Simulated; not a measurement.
**Band-structure calculation of VAu4 (part 2 of 2)**

The same run, continued: VAu4 (I4/m, 5 atoms in the cell); DFT PBE, spin-orbit coupling, plane waves, PAW; cutoff 420 eV, 8×8×8 k-mesh, Gaussian smearing of 0.05 eV. The structure derives from a Materials Project entry.

Geometry of the input (Å; fractional positions):
```
-3.2484  3.2484  2.0163
3.2484  -3.2484  2.0163
3.2484  3.2484  -2.0163
Au 0.3963  0.2057  0.6019
Au 0.6037  0.7943  0.3981
Au 0.7943  0.3963  0.1906
Au 0.2057  0.6037  0.8094
V  0.0000  0.0000  0.0000
```

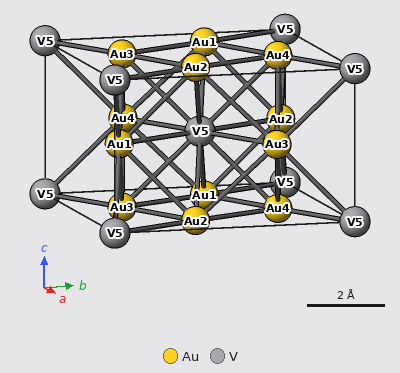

Figure 1. The structure (ball-and-stick view of the cell 2 times as large as that of the calculation, set on its symmetry axes, seen slightly off an axis; atoms are numbered from 1 in the order of the input). An atom can appear more than once, as a periodic image.

What the program printed, continued
```
  k-point 1: bands = ["-86.2844", "-86.2790", "-86.2745", "-86.2727", "-86.2724", "-86.2691", "-86.2672", "-86.2669", "-50.0323", "-50.0318", "-50.0311", "-50.0305", "-50.0251", "-50.0246", "-49.9888", "-49.9883", "-45.8636", "-44.0787", "-33.5660", "-33.5649", "-33.5415", "-33.5397", "-33.5285", "-33.5257", "-33.5122", "-33.5117", "-33.4870", "-33.4861", "-33.4738", "-33.4712", "-33.3942", "-33.3926", "-33.3898", "-33.3858", "-20.0631", "-19.7901", "-19.4413", "-18.1176", "-17.8724", "-17.6678", "9.9366", "9.9911", "12.8839", "12.9036", "13.0509", "13.0579", "13.0961", "13.1041", "13.2676", "13.2748", "13.3917", "13.4105", "13.4923", "13.5118", "13.5751", "13.5946", "13.6575", "13.6659", "14.1153", "14.1247", "14.3112", "14.3423", "14.5141", "14.5156", "14.9025", "14.9215", "15.3890", "15.4444", "15.4735", "15.5197", "15.9985", "16.0081", "16.0721", "16.0809", "16.2048", "16.2107", "16.3799", "16.3888", "16.9606", "16.9633", "17.0242", "17.1629", "17.2377", "17.4672", "18.5026", "18.8681", "19.3803", "19.4622", "19.6283", "20.2669", "20.5529", "20.6520", "20.6905", "20.9960", "21.0668", "21.1935", "22.0287", "22.6858", "23.3731", "23.6238", "25.5217", "25.6126", "26.2848", "26.3829", "26.5930", "26.7049", "26.7622", "26.7920", "27.2060", "27.2165", "28.2304", "28.3268", "28.6359", "28.8386", "29.1839", "29.2805", "29.3969", "29.4860", "29.6567", "29.8699", "31.5526", "31.7826", "31.9623", "32.1451", "34.1149", "34.1443", "36.8581", "36.9449", "37.8026", "37.8206", "38.2477", "38.2634", "38.3353", "38.4478", "39.3673", "39.3683", "39.4549", "39.5018", "39.7841", "39.8292", "39.9597", "39.9815", "40.9268", "40.9902"]
  k-point 2: bands = ["-86.2834", "-86.2780", "-86.2760", "-86.2725", "-86.2720", "-86.2706", "-86.2671", "-86.2666", "-50.0334", "-50.0329", "-50.0316", "-50.0310", "-50.0199", "-50.0193", "-49.9925", "-49.9919", "-45.8635", "-44.0787", "-33.5673", "-33.5664", "-33.5455", "-33.5441", "-33.5272", "-33.5256", "-33.5032", "-33.5011", "-33.4809", "-33.4783", "-33.4668", "-33.4659", "-33.4095", "-33.4062", "-33.3927", "-33.3901", "-20.0632", "-19.7900", "-19.4415", "-18.1178", "-17.8724", "-17.6681", "10.3375", "10.3880", "12.6096", "12.6443", "12.8303", "12.8444", "13.0080", "13.0241", "13.1087", "13.1399", "13.2790", "13.2895", "13.4097", "13.4307", "13.6368", "13.6471", "13.7035", "13.7137", "14.0860", "14.0948", "14.3785", "14.4051", "14.7035", "14.7242", "15.0648", "15.0918", "15.5479", "15.5586", "15.5784", "15.6016", "15.9342", "15.9356", "15.9996", "16.0093", "16.1411", "16.1540", "16.4391", "16.4606", "16.8155", "16.8491", "17.0721", "17.1113", "17.3062", "17.4311", "18.4440", "18.8786", "19.1825", "19.3864", "19.6256", "19.6475", "20.4294", "20.5414", "20.8291", "20.8673", "20.9588", "21.2005", "21.9635", "22.4661", "24.4921", "24.6919", "24.9885", "25.0306", "25.9838", "26.0174", "26.1469", "26.1957", "26.3523", "26.4096", "27.2916", "27.5036", "28.4892", "28.6960", "28.7509", "28.8645", "29.5224", "29.6796", "29.6834", "29.8644", "30.6750", "30.8145", "32.9019", "33.1149", "33.5327", "33.6990", "34.4794", "34.5269", "35.6246", "35.7435", "36.4400", "36.5620", "37.3520", "37.4816", "38.1401", "38.3236", "38.4246", "38.4898", "38.7530", "38.8673", "39.0184", "39.1040", "39.5710", "39.6968", "41.2246", "41.4107"]
  k-point 77: bands = ["-86.2782", "-86.2782", "-86.2749", "-86.2728", "-86.2727", "-86.2727", "-86.2695", "-86.2674", "-50.0307", "-50.0302", "-50.0220", "-50.0215", "-50.0125", "-50.0122", "-50.0119", "-50.0116", "-45.8635", "-44.0788", "-33.5683", "-33.5669", "-33.5196", "-33.5188", "-33.5034", "-33.5029", "-33.4963", "-33.4947", "-33.4910", "-33.4891", "-33.4569", "-33.4536", "-33.4418", "-33.4401", "-33.4152", "-33.4122", "-20.0637", "-19.7896", "-19.4424", "-18.1185", "-17.8721", "-17.6690", "12.3248", "12.3608", "12.4128", "12.4255", "12.4631", "12.4679", "12.5549", "12.5658", "12.9325", "12.9384", "13.1426", "13.1577", "13.1613", "13.1967", "13.2288", "13.3204", "13.6567", "13.6690", "14.1413", "14.1487", "14.3439", "14.3542", "14.4783", "14.4906", "15.1645", "15.2538", "15.7258", "15.7820", "16.0257", "16.0300", "16.1918", "16.1997", "16.2012", "16.2127", "16.3582", "16.3760", "16.7210", "16.7310", "16.7438", "16.7634", "17.2094", "17.3661", "17.4101", "17.4515", "17.6232", "17.6450", "17.7258", "17.7361", "19.3985", "19.6460", "19.6475", "19.7337", "19.8626", "20.4252", "20.5071", "20.8463", "20.8961", "20.9516", "21.2564", "21.4766", "25.8909", "26.1295", "28.5043", "28.5569", "29.4808", "29.6060", "29.7067", "29.7367", "29.7782", "29.8676", "30.4934", "30.5155", "30.6263", "30.7752", "31.3618", "31.4514", "31.5949", "31.6921", "31.8612", "31.9148", "32.1612", "32.6207", "33.0327", "33.2726", "33.2772", "33.4136", "33.4431", "33.5349", "33.9538", "34.1221", "36.0519", "36.2030", "37.4242", "37.5839", "37.7341", "37.7570", "37.7575", "37.8558", "38.2403", "38.2632", "38.3169", "38.3885", "38.6987", "38.7114"]
--- Löwdin populations: 5 sites ---
  site symbol       q [e]
     0     Au     18.8069
     1     Au     18.8069
     2     Au     18.8069
     3     Au     18.8069
     4      V     12.7285
  spilling = 0.011728 (of n_electrons = 89.000000)
```

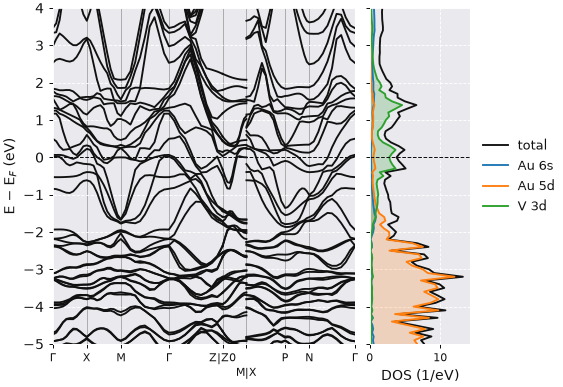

Figure 2. Band structure along Γ–X–M–Γ–Z|Z0–M|X–P–N–Γ and density of states (projected on Löwdin-orthogonalised atomic shells), with energies from the Fermi level. Bands cross the Fermi level: a metal at this level of theory.

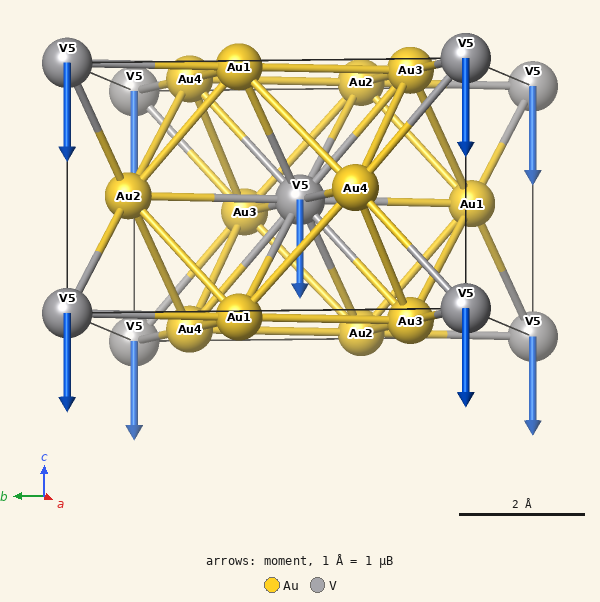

Figure 3. Magnetic moments of the sites as blue arrows (ball-and-stick view of the cell 2 times as large as that of the calculation, set on its symmetry axes, seen at an oblique angle; atoms are numbered from 1 in the order of the input); small moments hardly show. Site moments: V5 (1.60 μB). They are counted near the atoms and needn't add up to the moment of the cell.

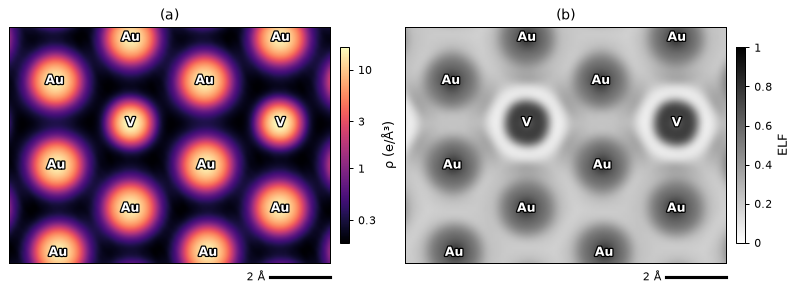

Figure 4. (a) valence charge density (pseudo); (b) ELF on the (101) plane of the calculation cell. Au–Au (2.83 Å): ρ is about 0.32 e/Å³ halfway; the ELF is about 0.25 at the midpoint (no localised pair between them). Au–Au (2.92 Å): ρ is about 0.27 e/Å³ halfway; the ELF is about 0.20 at the midpoint; no localised pair between them. Au–Au (2.99 Å): ρ at the midpoint is about 0.24 e/Å³; the ELF is about 0.20 at the midpoint; no shared electron pair. Away from the nuclei the density in this plane falls to 0.18 e/Å³ at its lowest. The strong features right at Au and V lie inside the PAW spheres (semicore, d or f shells) and say nothing about bonding. The fields are those of the smooth PAW valence density.

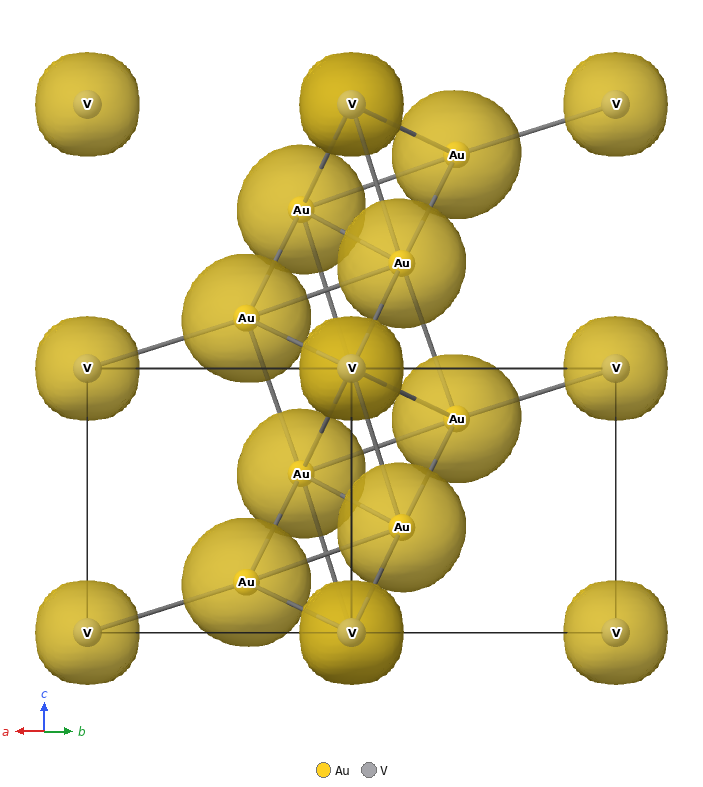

Figure 5. Isosurface of the valence pseudo-density at 0.5 e/Å³ (yellow), seen along [110]. Sticks mark near contacts. The outline is the calculation cell. At this value the density breaks into separate islands; it holds about 85 % of the electrons treated as valence (semicore included). It is pinched off along the Au–Au (2.83 Å), V–Au (2.86 Å), V–Au (2.90 Å) and Au–Au (2.92 Å) contacts. On the grid the lowest density along these lines, outside the cores, is 0.32 e/Å³ (Au–Au, 2.83 Å), 0.23 e/Å³ (V–Au, 2.86 Å), 0.21 e/Å³ (V–Au, 2.90 Å) and 0.27 e/Å³ (Au–Au, 2.92 Å).

Run time: the run behind this (5 atoms in its input, 3 SCF iterations) took 8.4 min of wall time on 4 threads of Arm Neoverse V2, with a peak memory of 3.5 GiB. Launch command: `dft run input.yaml --threads 4 --pin off --max-ram 7168MiB --backend cpu --events-out ev --progress --plain --runs-dir out`. The host was shared, and the program was a development build.
